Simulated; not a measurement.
Cell and atoms:

```
CELL_PARAMETERS angstrom
5.57127 0.00000 0.00000
0.00000 5.55657 0.00000
-0.09054 0.00000 3.87403
ATOMIC_POSITIONS crystal
Ti 0.49189 0.50000 0.03691
Al 0.24842 0.74986 0.48012
Al 0.24842 0.25014 0.48012
Al 0.01127 0.50000 0.00284
Ti 0.99189 0.00000 0.03691
Al 0.74842 0.24986 0.48012
Al 0.74842 0.75014 0.48012
Al 0.51127 0.00000 0.00284
```

### Interpret the file: composition, symmetry and coordination.

The structure is one of TiAl3. The atoms follow space group Cm (No. 8); the Bravais lattice is base-centred monoclinic. The cell comprises 2 formula units: 2 Ti, 6 Al.

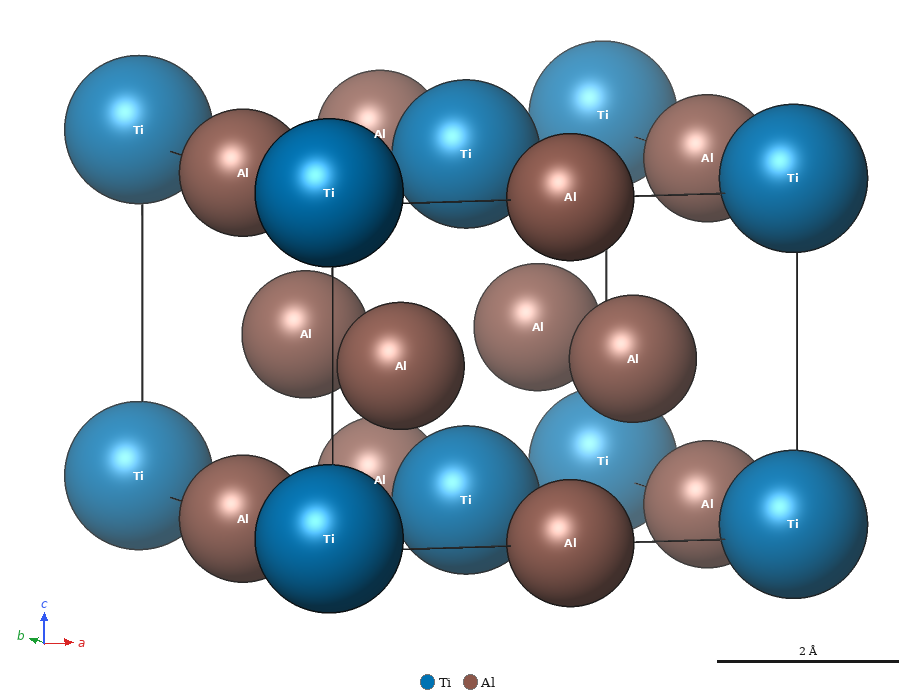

Spheres-only drawing of the structure, looking slightly off an axis. The lines enclose the conventional unit cell; boundary atoms appear with their images.

The cell started as a structure listed in the Materials Project. The cell was then strained or its atoms displaced on purpose. It was run through an electronic-structure code as a DFT input.

At this level of theory the cell isn't at rest (compressed, at 8 GPa and force components up to 2.2 eV/Å), so its distances can differ from those at equilibrium, the more so the softer the solid.

Run time: the PBE single point behind this (4 atoms in its input) took 70 s (wall time) on one thread (processor not recorded). The command was `dft run input.yaml --threads 1 --pin off --max-ram 1331MiB --backend cpu --events-out ev --progress --plain --runs-dir out`. The program was a development build.
